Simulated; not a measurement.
System: Al₂O₃, space group P-3m1 (No. 164).

The given structure:
```yaml
crystal:
  lattice:
    - [2.99632, 0.00000, 0.00000]
    - [-1.49816, 2.59489, 0.00000]
    - [0.00000, 0.00000, 7.44895]
  atoms:
    - { symbol: Al, position: [0.00000, 0.00000, 0.27529] }
    - { symbol: Al, position: [0.00000, 0.00000, 0.72471] }
    - { symbol: O, position: [0.33333, 0.66667, 0.19534] }
    - { symbol: O, position: [0.66667, 0.33333, 0.80466] }
    - { symbol: O, position: [0.00000, 0.00000, 0.50000] }
```

How it was computed, with an electronic-structure code: one atom of a crystal moved along a line, all else fixed, by plane-wave density functional theory with PAW datasets, free energies less that of the undisturbed cell; scalar-relativistic. Level: PBE with D3(BJ), no spin polarisation.

wave cutoff 420 eV; k mesh 12×12×4; occupations Gaussian; smearing width 0.05 eV; k shift (0, 0, 0) (mesh steps); start relaxed; moved atom 5; direction (0, 0, 1) (Cartesian unit vector).

The points at displacement −0.1333, 0.0667 and 0.2 follow from computed ones by symmetry.

What does the calculation give for the energy change and force along the direction (sum over moved atoms) against displacement? The displacement takes the values −0.2000, −0.1333, −0.0667, 0.0000, 0.0333, 0.0667, 0.1000, 0.1333, 0.1667, 0.2000 Å.

The energy rises on both sides of the starting structure, which is therefore the lowest of these points. The energy change is 1.30 eV/cell at displacement −0.2000 Å and 1.30 eV/cell at 0.2000 Å; the lowest computed point is at displacement 0.0000 Å (0.00 eV/cell). The force along the direction (sum over moved atoms) falls from 14.1 eV/Å at displacement −0.2000 Å to −14.1 eV/Å at 0.2000 Å, and changes sign near 0.000 Å. The harmonic force constant k (E = k x²/2 near the start) is 60.3 eV/Å².

```json
{"displacement (Å)": "-0.2000", "energy change (eV/cell)": "1.30", "force along the direction (sum over moved atoms) (eV/Å)": "14.1"}
{"displacement (Å)": "-0.1333", "energy change (eV/cell)": "0.55", "force along the direction (sum over moved atoms) (eV/Å)": "8.6"}
{"displacement (Å)": "-0.0667", "energy change (eV/cell)": "0.14", "force along the direction (sum over moved atoms) (eV/Å)": "4.1"}
{"displacement (Å)": "0.0000", "energy change (eV/cell)": "0.00", "force along the direction (sum over moved atoms) (eV/Å)": "0.0"}
{"displacement (Å)": "0.0333", "energy change (eV/cell)": "0.03", "force along the direction (sum over moved atoms) (eV/Å)": "-2.0"}
{"displacement (Å)": "0.0667", "energy change (eV/cell)": "0.14", "force along the direction (sum over moved atoms) (eV/Å)": "-4.1"}
{"displacement (Å)": "0.1000", "energy change (eV/cell)": "0.31", "force along the direction (sum over moved atoms) (eV/Å)": "-6.3"}
{"displacement (Å)": "0.1333", "energy change (eV/cell)": "0.55", "force along the direction (sum over moved atoms) (eV/Å)": "-8.6"}
{"displacement (Å)": "0.1667", "energy change (eV/cell)": "0.88", "force along the direction (sum over moved atoms) (eV/Å)": "-11.2"}
{"displacement (Å)": "0.2000", "energy change (eV/cell)": "1.30", "force along the direction (sum over moved atoms) (eV/Å)": "-14.1"}
```

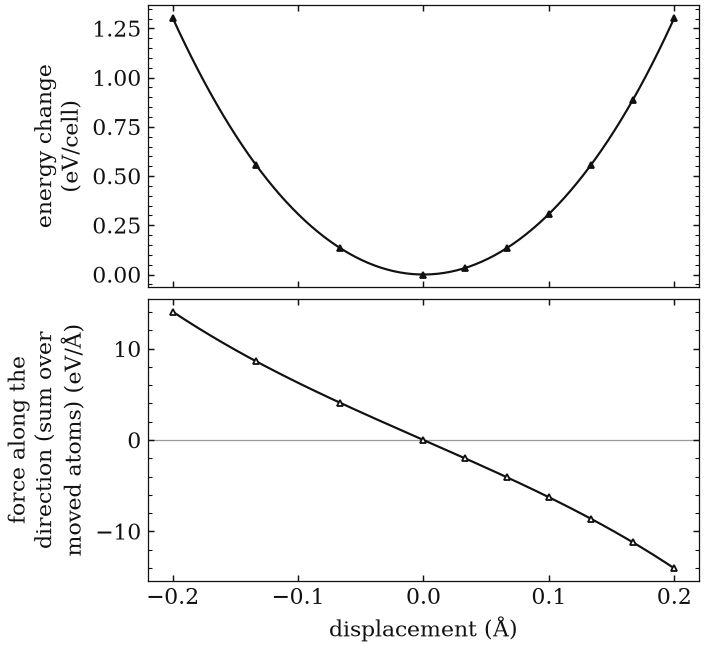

Timing: 7 of the runs behind this (PBE+D3(BJ) single point; inputs of 5 atoms) took 4.7 to 9.2 s of wall time each (median 5.8 s), on one thread of Arm Neoverse V2. Launch command: `dft run input.yaml --threads 1 --pin off --max-ram 2560MiB --backend cpu --events-out ev --progress --plain --runs-dir out`. The hosts were shared, so the times are rough. The program was a development build.
